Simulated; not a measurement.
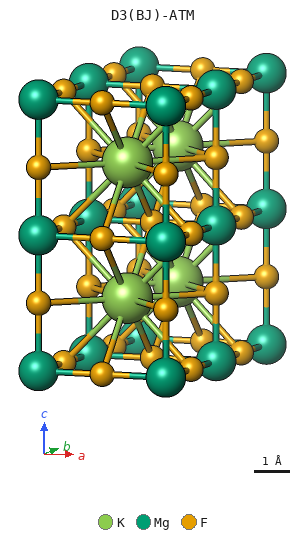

A crystal of KMgF3 (set up in Pm-3m), relaxed (cell and atoms) with several dispersion corrections. The picture shows the result with D3(BJ)-ATM. Style: ball-and-stick. Shown: the cell of the calculation, repeated 1 × 2 × 2 with one cell outlined, slightly off an axis.

Computed with an electronic-structure code: PBEsol, built-in PAW. Set-up: plane-wave cutoff 420 eV; k-point mesh 7 × 7 × 7; occupations fermi-dirac; smearing width 0.05 eV; no spin polarisation; cell and atoms relaxed; force threshold 0.01 eV/Å.

```tsv
dispersion correction	volume (Å³/atom)	a (Å)
D3(BJ)-ATM	12.428	3.961
D3(BJ)	?	?
D4	12.611	3.980
none	12.712	3.991
```

**Fill in the missing row.**

With D3(BJ) the volume is the smallest of the series, below D3(BJ)-ATM (12.428). The calculation gives 12.379 Å³/atom (a = 3.956 Å). In order of volume: D3(BJ) < D3(BJ)-ATM < D4 < none; the spread is 2.7 %.

Whether another phase lies lower wasn't checked.

Run times: 4 timed runs behind this (inputs of 5 atoms) took 11 to 23 s of wall time each, on one thread of Intel Xeon at 2.3 GHz. Among them: PBEsol cell relaxation, 11 s; PBEsol+D3(BJ) cell relaxation, 13 s. Each time covers all that its run computed. The hosts were shared, and the program was a development build.
